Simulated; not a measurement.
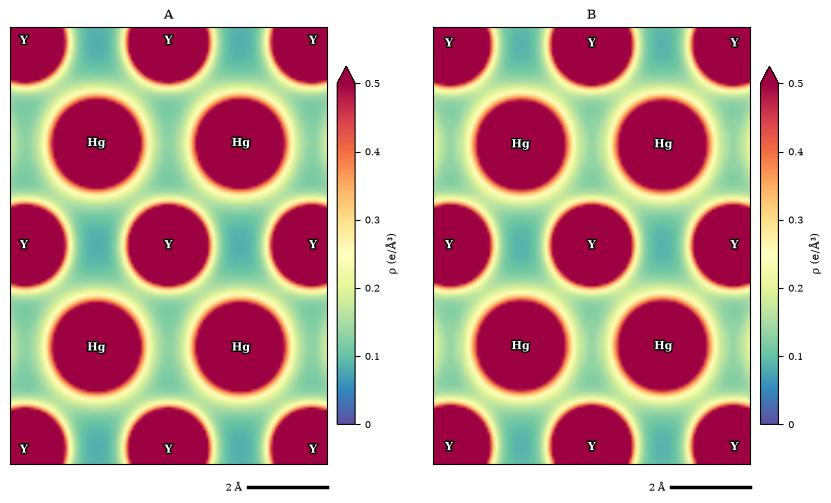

YHg. The valence pseudo-density of two cells that differ in size, on the (011̄) plane of each (indices in the axes of the calculation cell), at one length scale and on one colour scale: A has 24.1 Å³ an atom and B 23.2.

Space group Pm-3m; computed without spin polarisation.

Method: DFT PBEsol, scalar-relativistic, plane waves, PAW.

The larger cell:

```xyz
2
Lattice="3.6403 0.0000 0.0000 0.0000 3.6403 0.0000 0.0000 0.0000 3.6403" Properties=species:S:1:pos:R:3 pbc="T T T"
Y     1.8202    1.8202    1.8202
Hg    0.0000    0.0000    0.0000
```

The smaller cell: a = 3.593 Å, b = 3.593 Å, c = 3.593 Å, α = 90.00°, β = 90.00°, γ = 90.00°.

Q: What changes from the larger cell to the smaller?

A: From the larger cell to the smaller, Y–Hg goes from 3.15 to 3.11 Å, and the density at its midpoint from 0.17 to 0.19 e/Å³; the pressure goes from 1.6 to 5.0 GPa.

Wall time of the runs with 2 atoms in the input: PBEsol single point, 6.7 s; PBEsol cell relaxation, 30 s. They ran on one thread of Arm Neoverse V1. Each time covers all that its run computed. The hosts were shared, so the times are rough. The program was a development build.
